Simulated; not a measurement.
# What a change does: single-point calculation on AlCu3

System: AlCu3 (P1, 4 atoms in the cell).
Method of run 1: DFT PBEsol, scalar-relativistic, plane waves, PAW, no spin polarisation.

The structure derives from a Materials Project entry. Text and figures count atoms from 1; the logs count them from 0 in places.

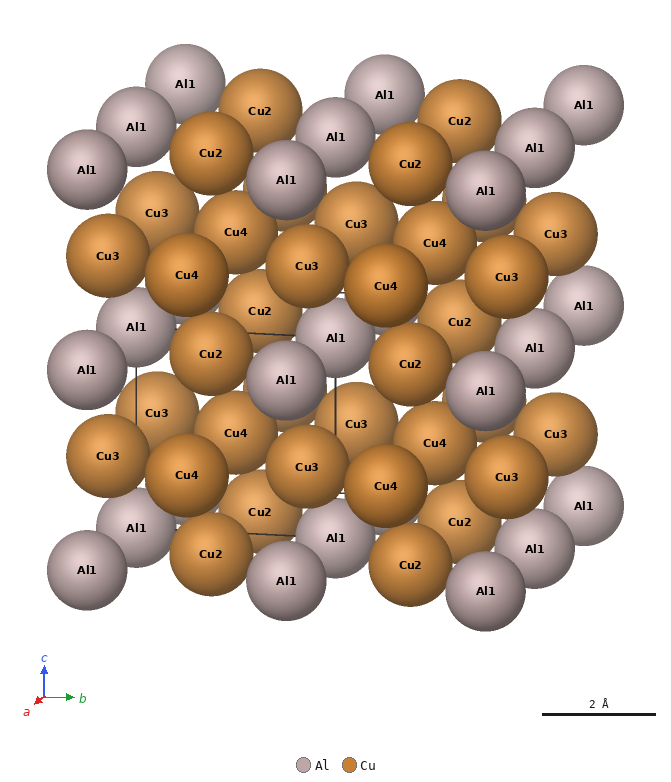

Fig. 1: The structure as given in the input (spheres-only view of the cell of the calculation, repeated 2 × 2 × 2, seen slightly off an axis; atoms are numbered from 1 in the order of the input).

## Input file, run 1
```yaml
crystal:
  lattice:
    - [3.63737667, 0.0, 0.0]
    - [0.0, 3.63737667, 0.0]
    - [0.0, 0.0, 3.63737667]
  atoms:
    - { symbol: Al, position: [0.0, 0.0, 0.0] }
    - { symbol: Cu, position: [0.5, 0.5, 0.0] }
    - { symbol: Cu, position: [0.4665885579, -0.025941773, 0.4548658237] }
    - { symbol: Cu, position: [0.0, 0.5, 0.5] }
basis:
  ecutwfc: 420
kpoints:
  mp_grid: { grid: [10, 10, 10] }
hamiltonian:
  xc: pbesol
scf:
  occupations: { method: gaussian, width: 0.1 }
output:
  forces: true
  stress: true
  eigenvalues: true
```

Launched with:
```bash
dft run input.yaml --threads 1 --pin off --max-ram 1331MiB --backend cpu --events-out ev --progress --plain --runs-dir out
```

Hardware: 1 thread of an x86-64 CPU, shared host.

## Output, shortened to warnings, some set-up lines, iterations and results (run 1)
```
Basis set: ecut = 420 eV, 925 PW (Γ), exchange–correlation on 50×50×50 points (8 copies of the dense FFT grid, shifted against one another)
Symmetry: 1 space group operations
k-points: 504 of 1000 (time reversal used)
Initial density: superposition of atomic densities (neutral atoms: chi_scale 0, normalization atom), corrected by the library's trained network
[...]
SCF iter   1: F=—  HF=-20291.473353 eV  |F-HF|=—  |Δ(HF+E_count)|=         —  Δρ=1.34e-2  dr2=4.22e-2  ethr=1.77e-3  ⟨swp⟩=5.3  Hψ=64376  notcnv=0  defer=151
SCF iter   2: F=—  HF=-20291.463444 eV  |F-HF|=—  |Δ(HF+E_count)|=   9.91e-3  Δρ=9.23e-4  dr2=2.47e-4  ethr=7.04e-5  ⟨swp⟩=2.0  Hψ=32759  notcnv=0  defer=602
SCF iter   3: F=—  HF=-20291.463022 eV  |F-HF|=—  |Δ(HF+E_count)|=   4.23e-4  Δρ=1.33e-3  dr2=4.27e-4  ethr=4.11e-7  ⟨swp⟩=2.0  Hψ=32462  notcnv=0  defer=602
SCF iter   4: F=—  HF=-20291.462864 eV  |F-HF|=—  |Δ(HF+E_count)|=   1.58e-4  Δρ=2.85e-4  dr2=2.76e-5  ethr=4.11e-7  ⟨swp⟩=2.0  Hψ=24166  notcnv=0  defer=602
SCF iter   5: F=—  HF=-20291.462834 eV  |F-HF|=—  |Δ(HF+E_count)|=   3.00e-5  Δρ=9.89e-5  dr2=5.71e-6  ethr=4.60e-8  ⟨swp⟩=2.0  Hψ=26440  notcnv=0  defer=602
SCF iter   6: F=—  HF=-20291.462833 eV  |F-HF|=—  |Δ(HF+E_count)|=   1.09e-6  Δρ=9.91e-5  dr2=3.18e-6  ethr=9.52e-9  ⟨swp⟩=2.0  Hψ=31058  notcnv=0  defer=602
SCF iter   7: F=—  HF=-20291.462832 eV  |F-HF|=—  |Δ(HF+E_count)|=   9.99e-7  Δρ=1.50e-5  dr2=1.36e-7  ethr=5.30e-9  ⟨swp⟩=2.0  Hψ=25275  notcnv=0  defer=602
SCF iter   8: F=-20291.462832 eV  HF=-20291.462832 eV  |F-HF|=2.02e-9  |Δ(HF+E_count)|=   2.57e-9  Δρ=3.31e-6  dr2=3.83e-9  ethr=1.67e-10  ⟨swp⟩=7.4  Hψ=74850  notcnv=0
SCF 1 converged in 8 iterations: F = -20291.462832 eV  dr2 = 3.83e-9
SCF converged after 8 iterations
Free energy (F): -20291.462832 eV
Harris-Foulkes:  -20291.462832 eV  (|F-HF|=2.02e-9)
Internal energy: -20291.456137 eV  (E = F + TS)
E sigma→0 (E₀):  -20291.459484 eV
Entropy (-TS):   -0.006695 eV (-1.674 meV/atom)
Fermi energy:    15.334496 eV
--- Per-component energies (eV) ---
  E_band       = -1158.121949
  E_kinetic    = 926.838311
  E_local      = -13969.453747  (includes V_loc(G=0)·N_el)
  E_nonlocal   = 1180.256382
  E_hartree    = 6213.935178
  E_xc         = -309.220707
  E_vxc        = -378.949769  (∫ρ·V_xc dr)
  E_paw        = -5329.795449  (= ΣΔE_a)
  E_vpaw       = -1344.683454  (= ΣTr[D̂ρ^β])
  E_aug_tail   = 0.000792  (compensation charges beyond the density's cutoff)
  E_ewald      = -9004.654643
  E_core_change = 0.637746  (= ΣΔE_core)
  E_smearing   = -0.006695  (= −TS)
  E_closure    = -0.000000  (closes the sum)
  Σ components = -20291.462832   (vs F -20291.462832, Δ=0.00e0)
--- Forces (eV/Å), atoms counted from 1 ---
  atom   1  Al    -0.48798964    -0.01317305    -0.62092530
  atom   2  Cu     0.03516892    -0.35433745    -0.54590537
  atom   3  Cu     0.84665699     0.68864287     1.12927319
  atom   4  Cu    -0.39383658    -0.32113374     0.03755547
  max |Σ_I F_I| component: 2.01e-6 eV/Å
--- Stress (GPa, compression-positive) ---
        1.471613       0.592768       1.023526
        0.592768       1.626137       0.856580
        1.023526       0.856580       1.449801
  P = ⅓ Tr σ = 1.5159 GPa (15.159 kbar)
```

Run 2 used a changed input.

## The two runs side by side

| quantity | run 1 | run 2 |
| --- | --- | --- |
| outcome | converged | converged |
| free energy per atom (eV) | −5072.8657 | −5072.7887 |
| energy per atom, smearing taken to zero (eV) | −5072.8649 | −5072.7881 |
| gap on the mesh (eV) | 0.00 | 0.00 |
| pressure (GPa) | 1.52 | 5.14 |
| largest force (eV/Å) | 1.570 | 2.703 |
| SCF iterations | 8 | 8 |
| irreducible k-points | 504 | 216 |
| plane waves at Γ | 925 | 925 |
| wall time (shared host) | 39 s | 18 s |

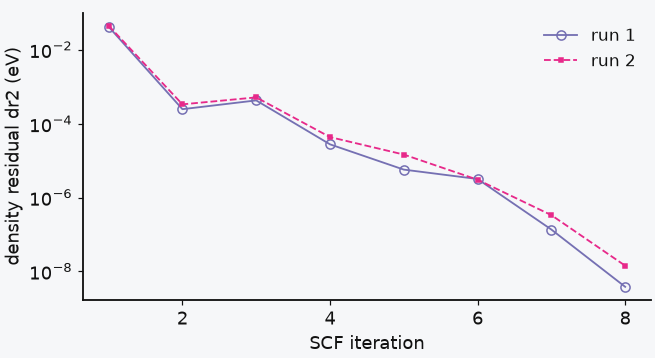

Fig. 2: Convergence of the two runs: density residual dr2 against the SCF iteration. Run 1 takes 8 iterations in all, and run 2 takes 8.

Which change of the input explains these differences?

The change (lines with − go, lines with + come):
```diff
-    - { symbol: Cu, position: [0.4665885579, -0.025941773, 0.4548658237] }
+    - { symbol: Cu, position: [0.5, 0.0, 0.603096279] }
```

With the same functional and potentials, run 2 lies 77.0 meV per atom higher. The pressure goes from 1.52 to 5.14 GPa. The largest force goes from 1.570 to 2.703 eV/Å. The number of SCF iterations is the same. The irreducible k-points go from 504 to 216.

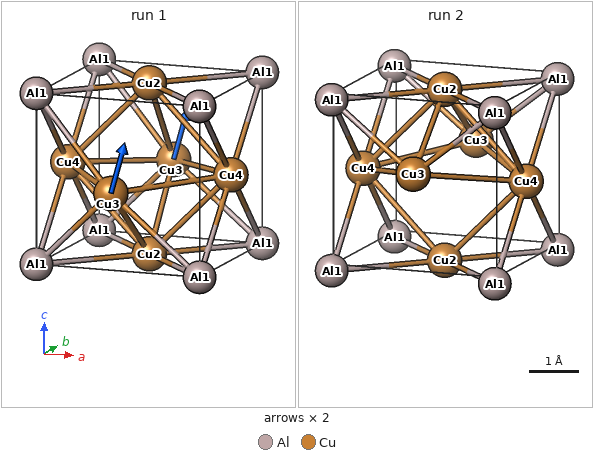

Fig. 3: The two input geometries at one scale (ball-and-stick view of the cell of the calculation, seen slightly off an axis). The blue arrows on the first give the shifts of the atoms relative to the cell, magnified 2 times. The largest move is that of Cu3, 0.56 Å. Al stays in place. The lattice vectors keep their values. Among the contacts that change: Al1–Cu3 2.372 → 2.850 Å, Cu2–Cu3 2.393 → 2.850 Å, Cu3–Cu4 2.425 → 2.599 Å.

## Output, shortened to warnings, some set-up lines, iterations and results (run 2)
```
Basis set: ecut = 420 eV, 925 PW (Γ), exchange–correlation on 50×50×50 points (8 copies of the dense FFT grid, shifted against one another)
Symmetry: 4 space group operations
k-points: 216 of 1000 (time reversal used)
Initial density: superposition of atomic densities (neutral atoms: chi_scale 0, normalization atom), corrected by the library's trained network
[...]
SCF iter   1: F=—  HF=-20291.166131 eV  |F-HF|=—  |Δ(HF+E_count)|=         —  Δρ=1.38e-2  dr2=4.51e-2  ethr=1.77e-3  ⟨swp⟩=5.4  Hψ=27611  notcnv=0  defer=69
SCF iter   2: F=—  HF=-20291.155682 eV  |F-HF|=—  |Δ(HF+E_count)|=   1.04e-2  Δρ=1.03e-3  dr2=3.34e-4  ethr=7.51e-5  ⟨swp⟩=2.0  Hψ=14012  notcnv=0  defer=274
SCF iter   3: F=—  HF=-20291.155211 eV  |F-HF|=—  |Δ(HF+E_count)|=   4.71e-4  Δρ=1.41e-3  dr2=5.16e-4  ethr=5.57e-7  ⟨swp⟩=2.0  Hψ=13751  notcnv=0  defer=274
SCF iter   4: F=—  HF=-20291.155036 eV  |F-HF|=—  |Δ(HF+E_count)|=   1.75e-4  Δρ=3.47e-4  dr2=4.34e-5  ethr=5.57e-7  ⟨swp⟩=2.2  Hψ=10538  notcnv=0  defer=274
SCF iter   5: F=—  HF=-20291.154990 eV  |F-HF|=—  |Δ(HF+E_count)|=   4.61e-5  Δρ=1.79e-4  dr2=1.46e-5  ethr=7.23e-8  ⟨swp⟩=2.0  Hψ=11316  notcnv=0  defer=274
SCF iter   6: F=—  HF=-20291.154986 eV  |F-HF|=—  |Δ(HF+E_count)|=   3.64e-6  Δρ=8.31e-5  dr2=3.04e-6  ethr=2.44e-8  ⟨swp⟩=2.0  Hψ=13219  notcnv=0  defer=274
SCF iter   7: F=—  HF=-20291.154986 eV  |F-HF|=—  |Δ(HF+E_count)|=   7.19e-7  Δρ=2.10e-5  dr2=3.34e-7  ethr=5.07e-9  ⟨swp⟩=2.2  Hψ=10946  notcnv=0  defer=274
SCF iter   8: F=-20291.154985 eV  HF=-20291.154985 eV  |F-HF|=1.74e-8  |Δ(HF+E_count)|=   1.67e-7  Δρ=5.21e-6  dr2=1.43e-8  ethr=1.67e-10  ⟨swp⟩=7.5  Hψ=34915  notcnv=0
SCF 1 converged in 8 iterations: F = -20291.154985 eV  dr2 = 1.43e-8
SCF converged after 8 iterations
Free energy (F): -20291.154985 eV
Harris-Foulkes:  -20291.154985 eV  (|F-HF|=1.74e-8)
Internal energy: -20291.149870 eV  (E = F + TS)
E sigma→0 (E₀):  -20291.152428 eV
Entropy (-TS):   -0.005115 eV (-1.279 meV/atom)
Fermi energy:    15.335837 eV
--- Per-component energies (eV) ---
  E_band       = -1160.676220
  E_kinetic    = 927.882950
  E_local      = -14008.257264  (includes V_loc(G=0)·N_el)
  E_nonlocal   = 1180.631963
  E_hartree    = 6231.612721
  E_xc         = -309.567811
  E_vxc        = -379.396138  (∫ρ·V_xc dr)
  E_paw        = -5329.881437  (= ΣΔE_a)
  E_vpaw       = -1344.760069  (= ΣTr[D̂ρ^β])
  E_aug_tail   = 0.000767  (compensation charges beyond the density's cutoff)
  E_ewald      = -8984.209505
  E_core_change = 0.637746  (= ΣΔE_core)
  E_smearing   = -0.005115  (= −TS)
  E_closure    = 0.000000  (closes the sum)
  Σ components = -20291.154985   (vs F -20291.154985, Δ=0.00e0)
--- Forces (eV/Å), atoms counted from 1 ---
  atom   1  Al     0.00000000     0.00000000     1.42057284
  atom   2  Cu     0.00000000     0.00000000     1.30457289
  atom   3  Cu     0.00000000     0.00000000    -2.70337776
  atom   4  Cu     0.00000000     0.00000000    -0.02179536
  max |Σ_I F_I| component: 2.74e-5 eV/Å
--- Stress (GPa, compression-positive) ---
        5.129720       0.000000       0.000000
        0.000000       5.693183       0.000000
        0.000000       0.000000       4.608257
  P = ⅓ Tr σ = 5.1437 GPa (51.437 kbar)
```

For run 2: The cell is under a pressure of 5.1 GPa at this level, so it is not at its volume of zero pressure.
